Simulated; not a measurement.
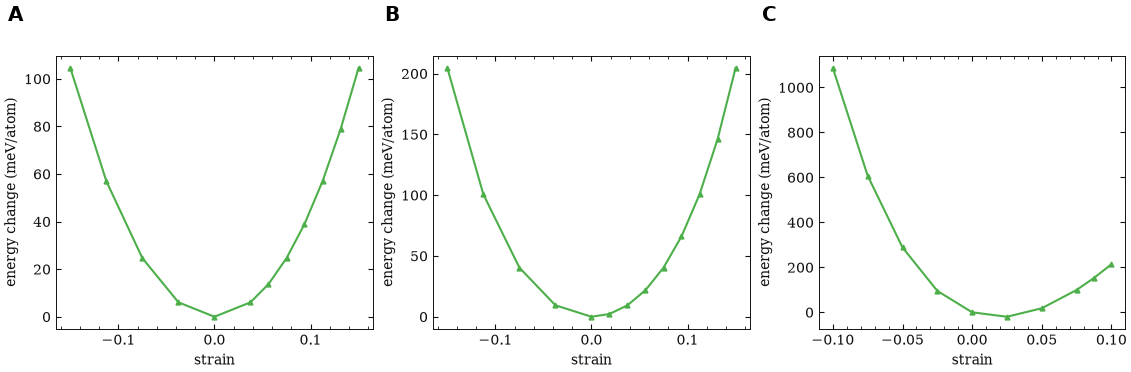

Each panel shows the energy change against strain for one of these solids: HfN, Fm-3m (No. 225), 11.8 Å³/atom, strain pattern [0, 0, 0, 0, 1, 0]; NaF, Fm-3m (No. 225), 12.5 Å³/atom, strain pattern [1, -1, 0, 0, 0, 0]; Pt, Fm-3m (No. 225), 15.0 Å³/atom, strain pattern [1, 1, 0, 0, 0, 0].

Method: homogeneous strain of a crystal along one Voigt pattern with engineering shear, fractional coordinates fixed, by plane-wave density functional theory with PAW datasets, free energies less that of the undisturbed cell, pressure positive in compression; scalar-relativistic. Level: PBE, no spin polarisation.

Match the panels to the solids.

A is HfN (energy change from 0 meV/atom to 105 meV/atom); B is NaF (energy change from 0 meV/atom to 205 meV/atom); C is Pt (energy change from −20 meV/atom to 1087 meV/atom).

For HfN, limits of the calculation: no spin polarisation, a magnetic state may lie lower.

For NaF, limits of the calculation: reference crystal is not relaxed.

For Pt, limits of the calculation: reference crystal is not relaxed.

Run times: 27 of the runs behind this (PBE single point) took 0.93 to 55 s of wall time each (median 7.6 s), on one thread of Arm Neoverse V1. Launch command: `dft run input.yaml --threads 1 --pin off --max-ram 2560MiB --backend cpu --events-out ev --progress --plain --runs-dir out`. The hosts were shared, and the program was a development build.
